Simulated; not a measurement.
# Geometry relaxation, with input and output: TaAl3

TaAl3 (I4/mmm, 4 atoms in the cell), computed with DFT PBEsol, scalar-relativistic, plane waves, PAW, no spin polarisation.

The structure derives from an entry of the Crystallography Open Database. It belongs to a series of runs on one base structure; here: relaxed at 2 GPa. Figures and captions count atoms from 1; the log counts them from 0 in places.

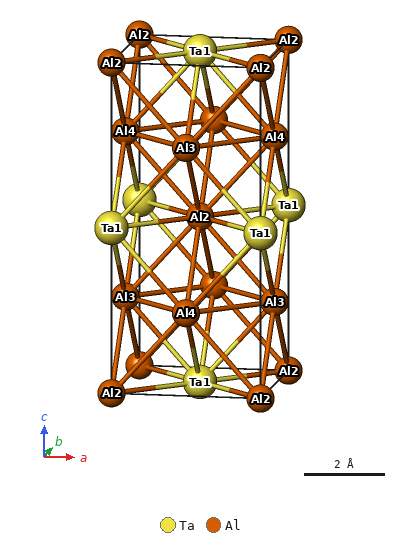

The structure as given in the input (ball-and-stick view of the cell 2 times as large as that of the calculation, set on its symmetry axes, seen slightly off an axis; atoms are numbered from 1 in the order of the input). An atom can appear more than once, as a periodic image. Near neighbours in the periodic cell (some may lie outside the picture): Ta has 12 Al at 2.69 to 2.84 Å; Al has 8 Al at 2.69 to 2.84 Å and 4 Ta at 2.69 to 2.84 Å.

**Results in brief**

- outcome: converged
- space group (tolerance 0.01 Å): I4/mmm (139)
- electrons treated: 22
- free energy: −11381.4107 eV
- Fermi energy: 12.038 eV
- gap on the k-point mesh: none (metallic)
- pressure: 2.00 GPa
- final volume: 61.46 Å³
- largest force (length of the vector) at the end: under 0.001 eV/Å
- final cell: a = 5.016 Å, b = 5.016 Å, c = 5.016 Å, α = 135.34°, β = 135.34°, γ = 65.01°
- hardware: 1 thread of Intel Xeon (Granite Rapids), 16 GiB of memory available, shared host
- wall time: 44 s
- peak memory: 0.65 GiB

**Remarks**

Spin–orbit coupling is left out, which matters for Ta.

**Input file**
```yaml
crystal:
  lattice:
    - [-1.9021709981, 1.9021709981, 4.223978799]
    - [1.9021709981, -1.9021709981, 4.223978799]
    - [1.9021709981, 1.9021709981, -4.223978799]
  atoms:
    - { symbol: Ta, position: [0.5, 0.5, 0.0] }
    - { symbol: Al, position: [0.0, 0.0, 0.0] }
    - { symbol: Al, position: [0.75, 0.25, 0.5] }
    - { symbol: Al, position: [0.25, 0.75, 0.5] }
basis:
  ecutwfc: 420
kpoints:
  mp_grid: { grid: [16, 16, 16] }
hamiltonian:
  xc: pbesol
scf:
  occupations: { method: gaussian, width: 0.1 }
output:
  forces: true
  stress: true
  eigenvalues: true
  write_density: true
  write_potential: true
  elf: true
  volumetric_format: npy
relax:
  adjacent_minimum: "off"
  f_tol: 0.008
  max_steps: 50
  cell: { stress_tol: 0.08, p_target: 2.0 }
```

Launched with:
```bash
dft run input.yaml --threads 1 --pin off --max-ram 2560MiB --backend cpu --events-out ev --progress --plain --runs-dir out
```

**What the program printed**
```
Engine: dft, x86_64-unknown-linux-gnu
Pseudopotentials: kind: paw
Pseudopotential: Ta, paw, valence charge 13, recommended cutoff 420 eV (normal), Ta.paw
Pseudopotential: Al, paw, valence charge 3, recommended cutoff 420 eV (normal), Al.paw
Functional definition: PBEsol
  exchange = pbesol_x
  correlation = pbesol_c
Crystal: 4 atoms, lattice volume = 61.134 Å³
Basis set: ecut = 420 eV, 1203 PW (Γ), exchange–correlation on 72×72×72 points (8 copies of the dense FFT grid, shifted against one another)
Bands: 15, of which v1, the nominal top of the filled ones, is band 11 counted from 1 (10 counted from 0)
Symmetry: 16 space group operations
Space group: I4/mmm (ITA 139), of the structure as read, at distance tolerance 3.9e-5 Å
k-points: 349 of 4096
Non-local potential: Ta, projectors of the file, l = 0: 3, l = 1: 2, l = 2: 2, l = 3: 1
Non-local potential: Al, projectors of the file, l = 0: 2, l = 1: 2, l = 2: 1
PAW form: soft (Blöchl's): semilocal exchange-correlation on the pseudo side does not see the compensation charge
PAW frozen core: Ta, regenerated for the run's functional, and the local potential with it (the file was generated under x = pbe(κ = 0.804, μ = 0.2195149727645171), c = pbe(β = 0.06672455060314922))
PAW frozen core: Al, regenerated for the run's functional, and the local potential with it (the file was generated under x = pbe(κ = 0.804, μ = 0.2195149727645171), c = pbe(β = 0.06672455060314922))
PAW one-centre angular grid: Ta, 590 points (default); XC on 64 Gauss nodes
PAW one-centre angular grid: Al, 110 points (default); XC on 64 Gauss nodes
Initial density: superposition of atomic densities (neutral atoms: chi_scale 0, normalization atom), corrected by the library's trained network
Initial wavefunctions: pseudopotential atomic-orbital guess
Functional: x = pbesol(κ = 0.804, μ = 0.12345679012345678), c = pbesol(β = 0.046)
SCF iter   1: F=—  HF=-11381.408590 eV  |F-HF|=—  |Δ(HF+E_count)|=         —  Δρ=3.40e-3  dr2=1.43e-2  ethr=1.77e-3  ⟨swp⟩=5.6  Hψ=31174  notcnv=0
preconditioner: auto → Kerker (q_TF=auto, 2.301 Å⁻¹)  [metal: Δε(μ)=0.017 eV  Ē_g=6.228 eV  σ=0.100 eV  W_gap=0.10  n_scr=10 (ndim 8)  ℏωp=17.8 eV  f_vac=0.000  D(μ)=0.63/eV (n_scr^D=0)]
SCF iter   2: F=—  HF=-11381.406110 eV  |F-HF|=—  |Δ(HF+E_count)|=   2.48e-3  Δρ=1.38e-3  dr2=1.55e-3  ethr=6.50e-5  ⟨swp⟩=1.1  Hψ=8065  notcnv=0
SCF iter   3: F=—  HF=-11381.405872 eV  |F-HF|=—  |Δ(HF+E_count)|=   2.38e-4  Δρ=4.08e-4  dr2=1.07e-4  ethr=7.03e-6  ⟨swp⟩=2.1  Hψ=6487  notcnv=0
SCF iter   4: F=—  HF=-11381.405856 eV  |F-HF|=—  |Δ(HF+E_count)|=   1.59e-5  Δρ=5.51e-5  dr2=2.35e-6  ethr=4.87e-7  ⟨swp⟩=2.2  Hψ=7432  notcnv=0
SCF iter   5: F=—  HF=-11381.405864 eV  |F-HF|=—  |Δ(HF+E_count)|=   8.25e-6  Δρ=9.31e-6  dr2=1.14e-7  ethr=1.07e-8  ⟨swp⟩=2.0  Hψ=7521  notcnv=0
SCF iter   6: F=-11381.405864 eV  HF=-11381.405864 eV  |F-HF|=9.55e-10  |Δ(HF+E_count)|=   2.33e-8  Δρ=1.60e-6  dr2=1.67e-9  ethr=4.55e-10  ⟨swp⟩=8.4  Hψ=32969  notcnv=0
SCF 1 converged in 6 iterations: F = -11381.405864 eV  dr2 = 1.67e-9
  greatest PAW one-centre occupation: 1.000 electrons in one spin orbital (limit 2), on the Ta atom at site 0 (counted from 0), in its partial waves of l = 0
relax step   1: F+E_penalty+E_count = -11381.40586441 eV  Δ(F+E_penalty+E_count) = +0.000e0 eV  max|allowed force component| = 1.908e-17 eV/Å  Δτ_max = 0.0000 Å  P = +2.782 GPa  Ω = 61.134 Å³  (6 SCF iters, dr2 threshold 1.00e-7 eV, accepted)
Crystal: 4 atoms, lattice volume = 61.672 Å³
Initial density: handed on by an earlier stage of this run
Initial wavefunctions: those handed on with the density
iter 1 solved again at ethr=8.65e-7 eV; its pass at ethr=3.10e-3 eV (dr2=1.90e-4 eV) is discarded
SCF iter   1: F=—  HF=-11381.412847 eV  |F-HF|=—  |Δ(HF+E_count)|=         —  Δρ=3.91e-4  dr2=2.11e-4  ethr=8.65e-7  ⟨swp⟩=2.0  Hψ=33320  notcnv=0
preconditioner: auto → Kerker (q_TF=auto, 2.298 Å⁻¹)  [metal: Δε(μ)=0.019 eV  Ē_g=6.199 eV  σ=0.100 eV  W_gap=0.11  n_scr=10 (ndim 8)  ℏωp=17.7 eV  f_vac=0.000  D(μ)=0.68/eV (n_scr^D=0)]
SCF iter   2: F=—  HF=-11381.412800 eV  |F-HF|=—  |Δ(HF+E_count)|=   4.70e-5  Δρ=1.94e-4  dr2=4.02e-5  ethr=8.65e-7  ⟨swp⟩=2.1  Hψ=6275  notcnv=0
SCF iter   3: F=—  HF=-11381.412781 eV  |F-HF|=—  |Δ(HF+E_count)|=   1.95e-5  Δρ=5.64e-5  dr2=2.72e-6  ethr=1.83e-7  ⟨swp⟩=2.2  Hψ=6940  notcnv=0
SCF iter   4: F=-11381.412779 eV  HF=-11381.412779 eV  |F-HF|=7.75e-8  |Δ(HF+E_count)|=   1.07e-6  Δρ=1.35e-5  dr2=1.20e-7  ethr=1.82e-9  ⟨swp⟩=9.6  Hψ=37070  notcnv=0
SCF 2 converged in 4 iterations: F = -11381.412779 eV  dr2 = 1.20e-7
relax step   2: F+E_penalty+E_count = -11381.41277942 eV  Δ(F+E_penalty+E_count) = -6.915e-3 eV  max|allowed force component| = 2.168e-17 eV/Å  Δτ_max = 0.0000 Å  P = +1.486 GPa  Ω = 61.672 Å³  energy of the carried Pulay correction = -2.125e-4 eV  (4 SCF iters, dr2 threshold 4.00e-7 eV, accepted)
Crystal: 4 atoms, lattice volume = 61.457 Å³
iter 1 solved again at ethr=1.23e-7 eV; its pass at ethr=3.10e-3 eV (dr2=2.72e-5 eV) is discarded
SCF iter   1: F=—  HF=-11381.410557 eV  |F-HF|=—  |Δ(HF+E_count)|=         —  Δρ=1.65e-4  dr2=3.20e-5  ethr=1.23e-7  ⟨swp⟩=2.0  Hψ=33331  notcnv=0
preconditioner: auto → Kerker (q_TF=auto, 2.299 Å⁻¹)  [metal: Δε(μ)=0.015 eV  Ē_g=6.213 eV  σ=0.100 eV  W_gap=0.09  n_scr=10 (ndim 8)  ℏωp=17.7 eV  f_vac=0.000  D(μ)=0.66/eV (n_scr^D=0)]
SCF iter   2: F=—  HF=-11381.410557 eV  |F-HF|=—  |Δ(HF+E_count)|=   7.12e-7  Δρ=8.32e-5  dr2=6.67e-6  ethr=1.23e-7  ⟨swp⟩=2.1  Hψ=6291  notcnv=0
SCF iter   3: F=-11381.410553 eV  HF=-11381.410553 eV  |F-HF|=2.54e-7  |Δ(HF+E_count)|=   3.25e-6  Δρ=2.11e-5  dr2=3.85e-7  ethr=1.82e-9  ⟨swp⟩=7.0  Hψ=33069  notcnv=0
SCF 3 converged in 3 iterations: F = -11381.410553 eV  dr2 = 3.85e-7
relax step   3: F+E_penalty+E_count = -11381.41055311 eV  Δ(F+E_penalty+E_count) = +2.226e-3 eV  max|allowed force component| = 1.908e-17 eV/Å  Δτ_max = 0.0000 Å  P = +1.995 GPa  Ω = 61.457 Å³  energy of the carried Pulay correction = -1.265e-4 eV  (3 SCF iters, dr2 threshold 4.00e-7 eV, accepted)
Initial wavefunctions: pseudopotential atomic-orbital guess (no wavefunctions were taken with the density)
iter 1 solved again at ethr=4.87e-8 eV; its pass at ethr=3.10e-3 eV (dr2=1.07e-5 eV) is discarded
SCF iter   1: F=—  HF=-11381.410676 eV  |F-HF|=—  |Δ(HF+E_count)|=         —  Δρ=6.70e-5  dr2=4.31e-7  ethr=4.87e-8  ⟨swp⟩=3.0  Hψ=46251  notcnv=0
preconditioner: auto → Kerker (q_TF=auto, 2.299 Å⁻¹)  [metal: Δε(μ)=0.017 eV  Ē_g=6.213 eV  σ=0.100 eV  W_gap=0.09  n_scr=10 (ndim 8)  ℏωp=17.7 eV  f_vac=0.000  D(μ)=0.67/eV (n_scr^D=0)]
SCF iter   2: F=—  HF=-11381.410683 eV  |F-HF|=—  |Δ(HF+E_count)|=   6.95e-6  Δρ=3.49e-5  dr2=1.47e-7  ethr=1.96e-9  ⟨swp⟩=1.0  Hψ=5277  notcnv=0
SCF iter   3: F=—  HF=-11381.410682 eV  |F-HF|=—  |Δ(HF+E_count)|=   4.35e-7  Δρ=3.09e-6  dr2=5.56e-9  ethr=6.69e-10  ⟨swp⟩=2.1  Hψ=7465  notcnv=0
SCF iter   4: F=—  HF=-11381.410682 eV  |F-HF|=—  |Δ(HF+E_count)|=   2.17e-9  Δρ=2.01e-6  dr2=1.96e-10  ethr=2.53e-11  ⟨swp⟩=2.1  Hψ=7293  notcnv=0
SCF iter   5: F=-11381.410682 eV  HF=-11381.410682 eV  |F-HF|=7.28e-12  |Δ(HF+E_count)|=   1.45e-9  Δρ=7.40e-8  dr2=3.46e-12  ethr=1.00e-12  ⟨swp⟩=6.0  Hψ=21870  notcnv=0
SCF 4 converged in 5 iterations: F = -11381.410682 eV  dr2 = 3.46e-12
relax step   4: F+E_penalty+E_count = -11381.41068244 eV  Δ(F+E_penalty+E_count) = -1.293e-4 eV  max|allowed force component| = 1.561e-17 eV/Å  Δτ_max = 0.0000 Å  P = +1.999 GPa  Ω = 61.457 Å³  stress off target by 1.99e-2 GPa  SCF on the basis re-selected at this cell (its energy is not comparable with the rows above)  (5 SCF iters)
```

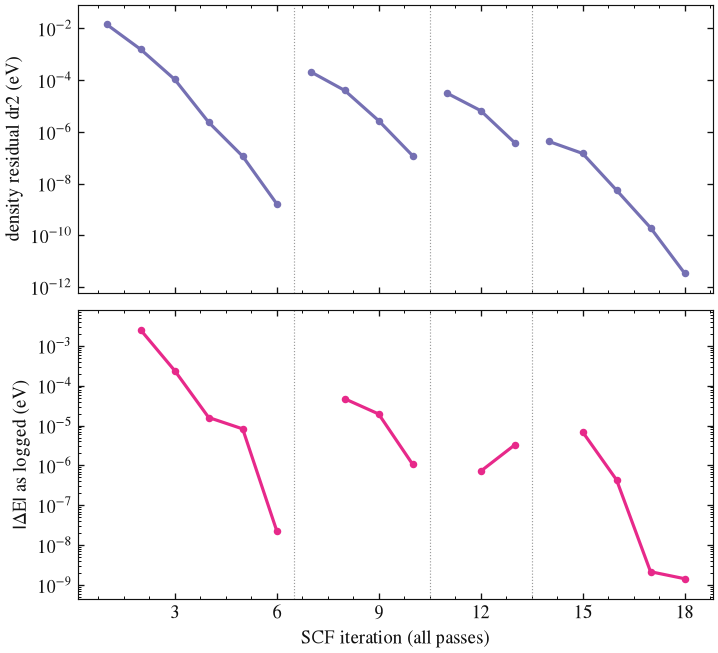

Convergence of the self-consistent field: density residual dr2 and size of the energy change against the SCF iteration. The dotted lines part the SCF passes of the relaxation: geometry steps, rejected trials and re-solves on a re-selected basis. The passes take 6, 4, 3 and 5 iterations.

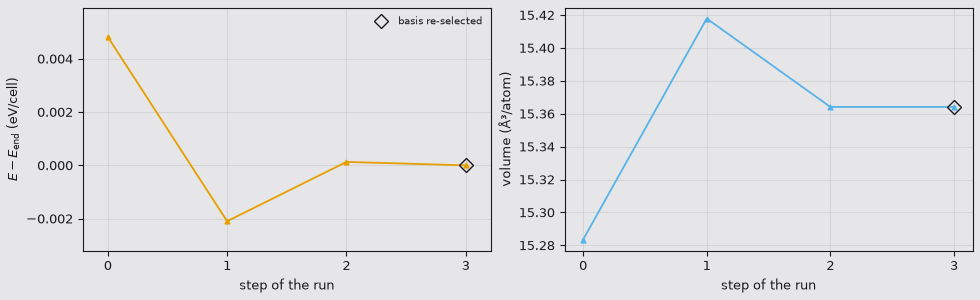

Progress of the relaxation, step by step (the first geometry is step 0 here and step 1 in the log). The atoms keep their places relative to the cell (all moves are under 0.005 Å). Over 2 geometry steps the energy falls by 4.7 meV per cell of the calculation. All forces vanish by symmetry, so only the cell relaxes. The pressure goes from 2.78 to 2.00 GPa. A last SCF at the same geometry on a re-selected plane-wave basis shifts the energy by −0.1 meV per cell of the calculation.

```
basis re-selected at this cell: Δ(F+E_penalty+E_count) = -1.293e-4 eV, ΔP = +0.005 GPa vs the last step (what re-selecting the basis moved, of the pressure what is left beyond the Pulay correction that the steps carried, after the strain that the cell walked since its last selection, with what the two solves' SCF thresholds leave and, on support functions, any second-order correction that the steps lacked; it is no measure of the basis error at this ecutwfc). This SCF's stress stands 1.99e-2 GPa from its target on what of the cell is left free (relax.cell.stress_tol is 8.00e-2 GPa) and its largest allowed force component is 1.56e-17 eV/Å (relax.f_tol is 8.00e-3 eV/Å): within both
SCF converged after 5 iterations
Free energy (F): -11381.410682 eV
Harris-Foulkes:  -11381.410682 eV  (|F-HF|=7.28e-12)
Internal energy: -11381.407350 eV  (E = F + TS)
E sigma→0 (E₀):  -11381.409016 eV
Entropy (-TS):   -0.003332 eV (-0.833 meV/atom)
Fermi energy:    12.037950 eV
--- Per-component energies (eV) ---
  E_band       = -131.383755
  E_kinetic    = 441.372136
  E_local      = -950.934841  (includes V_loc(G=0)·N_el)
  E_nonlocal   = 49.837326
  E_hartree    = 375.417247
  E_xc         = -337.911614
  E_vxc        = -294.788691  (∫ρ·V_xc dr)
  E_paw        = -9638.098047  (= ΣΔE_a)
  E_vpaw       = -127.704343  (= ΣTr[D̂ρ^β])
  E_aug_tail   = 0.000134  (compensation charges beyond the density's cutoff)
  E_ewald      = -1321.360754
  E_core_change = 0.271064  (= ΣΔE_core)
  E_smearing   = -0.003332  (= −TS)
  E_closure    = 0.000000  (closes the sum)
  Σ components = -11381.410682   (vs F -11381.410682, Δ=0.00e0)
--- Forces (eV/Å), atoms counted from 1 ---
  atom   1  Ta     0.00000000    -0.00000000    -0.00000000
  atom   2  Al    -0.00000000    -0.00000000     0.00000000
  atom   3  Al    -0.00000000     0.00000000    -0.00000000
  atom   4  Al     0.00000000     0.00000000     0.00000000
  max |Σ_I F_I| component: 4.86e-17 eV/Å
--- Stress (GPa, compression-positive) ---
        1.989123       0.000000       0.000000
        0.000000       1.989123       0.000000
        0.000000       0.000000       2.019853
  P = ⅓ Tr σ = 1.9994 GPa (19.994 kbar)
--- Band table (eV; the first three rows and the last of 349) ---
  k-point 0: bands = ["-55.4681", "-22.1076", "-22.1076", "-21.9262", "0.9772", "7.9789", "9.0193", "9.0858", "9.7551", "9.7551", "12.1973", "13.3828", "13.3828", "13.8975", "14.0123"]
  k-point 1: bands = ["-55.4680", "-22.1097", "-22.1094", "-21.9259", "1.0681", "8.0624", "8.7871", "9.0599", "9.5073", "10.0049", "11.6733", "13.4958", "13.5564", "13.9277", "14.2498"]
  k-point 2: bands = ["-55.4678", "-22.1156", "-22.1144", "-21.9251", "1.3380", "8.3047", "8.4329", "8.9470", "8.9990", "10.3688", "10.6904", "13.7190", "13.7904", "13.7990", "15.0889"]
  k-point 348: bands = ["-55.4681", "-22.1081", "-22.1081", "-21.9324", "3.1304", "3.2643", "8.5274", "10.6738", "10.6738", "10.7082", "11.9902", "11.9902", "12.4089", "14.9684", "17.3964"]
--- Relaxed structure (3 steps of the walk, 3 accepted, 1 SCFs on fresh bases) ---
  F+E_penalty+E_count = -11381.41068244 eV   max|allowed force component| = 1.561e-17 eV/Å   (the final SCF, on the basis selected at the relaxed cell)
  cell:  # Å, volume = 61.4566 Å³
    - [-1.9058399372221009, 1.9058399372221009, 4.229951581365318]
    - [1.9058399372221009, -1.9058399372221009, 4.229951581365318]
    - [1.9058399372221009, 1.9058399372221009, -4.229951581365318]
  atoms:
    - { symbol: Ta, position: [0.5, 0.5, 4.684568428158457e-34] }
    - { symbol: Al, position: [7.204998999104217e-35, -4.09673975555833e-34, -3.409245142047672e-34] }
    - { symbol: Al, position: [0.75, 0.25, 0.49999999999999994] }
    - { symbol: Al, position: [0.25, 0.75, 0.49999999999999994] }
```

**Trajectory as extended XYZ (Å, eV, eV/Å), 4 frames, from step=1 to step=4**
```
4
Lattice="-1.9022 1.9022 4.2240 1.9022 -1.9022 4.2240 1.9022 1.9022 -4.2240" Properties=species:S:1:pos:R:3:forces:R:3 step=1 energy=-11381.40586 pressure_GPa=2.78
Ta    0.0000    0.0000    4.2240    0.0000   0.0000   0.0000
Al    0.0000    0.0000    0.0000    0.0000   0.0000   0.0000
Al    0.0000    1.9022    2.1120    0.0000   0.0000   0.0000
Al    1.9022    0.0000    2.1120    0.0000   0.0000   0.0000
4
Lattice="-1.9074 1.9074 4.2378 1.9074 -1.9074 4.2378 1.9074 1.9074 -4.2378" Properties=species:S:1:pos:R:3:forces:R:3 step=2 energy=-11381.41278 pressure_GPa=1.49
Ta    0.0000    0.0000    4.2378    0.0000   0.0000   0.0000
Al    0.0000    0.0000    0.0000    0.0000   0.0000   0.0000
Al    0.0000    1.9074    2.1189    0.0000   0.0000   0.0000
Al    1.9074    0.0000    2.1189    0.0000   0.0000   0.0000
4
Lattice="-1.9058 1.9058 4.2300 1.9058 -1.9058 4.2300 1.9058 1.9058 -4.2300" Properties=species:S:1:pos:R:3:forces:R:3 step=3 energy=-11381.41055 pressure_GPa=1.99
Ta    0.0000    0.0000    4.2300    0.0000   0.0000   0.0000
Al    0.0000    0.0000    0.0000    0.0000   0.0000   0.0000
Al    0.0000    1.9058    2.1150    0.0000   0.0000   0.0000
Al    1.9058    0.0000    2.1150    0.0000   0.0000   0.0000
4
Lattice="-1.9058 1.9058 4.2300 1.9058 -1.9058 4.2300 1.9058 1.9058 -4.2300" Properties=species:S:1:pos:R:3:forces:R:3 step=4 energy=-11381.41068 pressure_GPa=2.00
Ta    0.0000    0.0000    4.2300    0.0000   0.0000   0.0000
Al    0.0000    0.0000    0.0000    0.0000   0.0000   0.0000
Al    0.0000    1.9058    2.1150    0.0000   0.0000   0.0000
Al    1.9058    0.0000    2.1150    0.0000   0.0000   0.0000
```

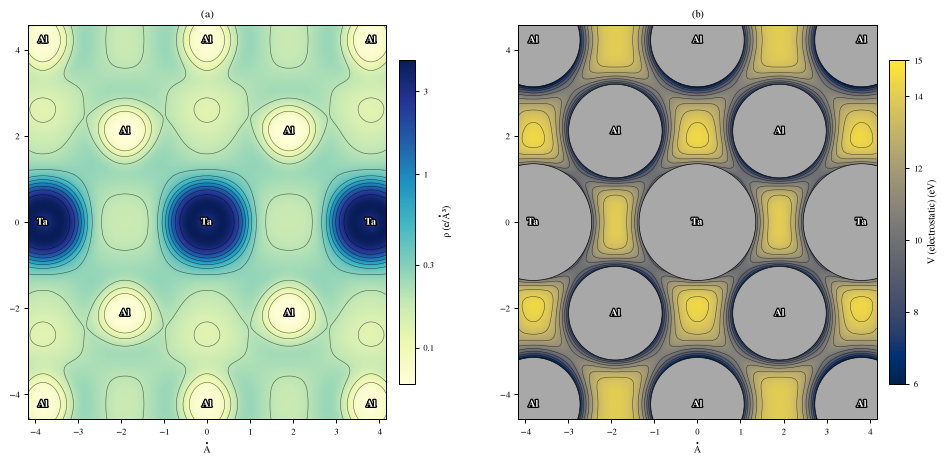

(a) valence pseudo-density; (b) electrostatic potential (local pseudopotential plus Hartree) felt by an electron on the (100) plane of the conventional cell. Grey discs, where drawn, cover atomic cores. Ta–Al (2.85 Å): ρ at the midpoint is about 0.27 e/Å³. Al–Al (2.85 Å): ρ is about 0.21 e/Å³ halfway. Away from the nuclei the density in this plane falls to 0.13 e/Å³ at its lowest. Outside the cores the potential energy rises away from the atoms and is highest about 1.9 Å from the nearest atoms; outside the discs it spans about 8 eV, and its zero is arbitrary. The plotted fields are those of the smooth pseudo-waves, so they aren't physical inside the PAW spheres.

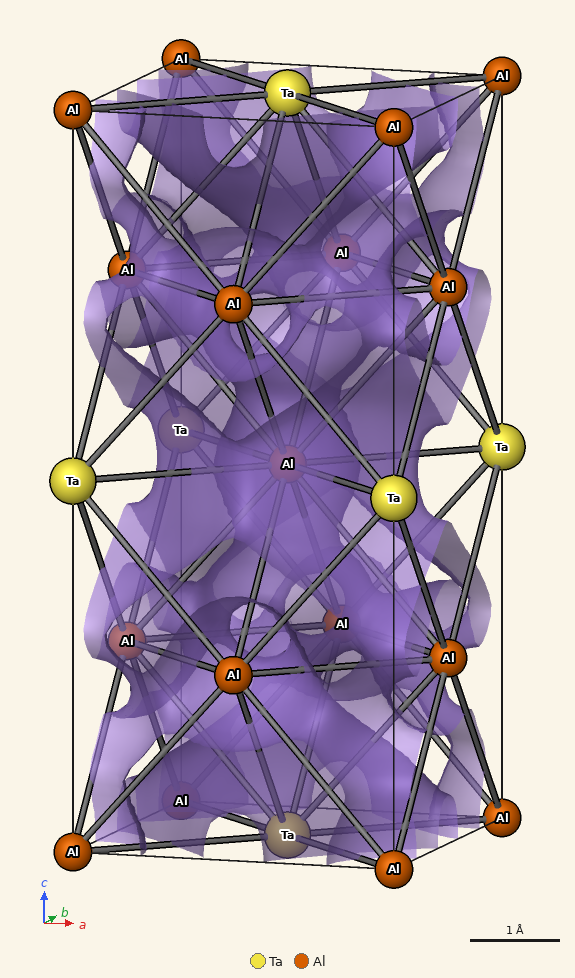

Isosurface of the ELF at 0.5 (purple), seen slightly off an axis. Only the valence region is drawn (cores and ρ < 0.01 e/Å³ removed). Sticks mark near contacts. The outline is the cell set on symmetry axes. Along the contacts the grid gives the following. Al–Al (2.70 Å): the ELF peaks at about 0.65 between the atoms.
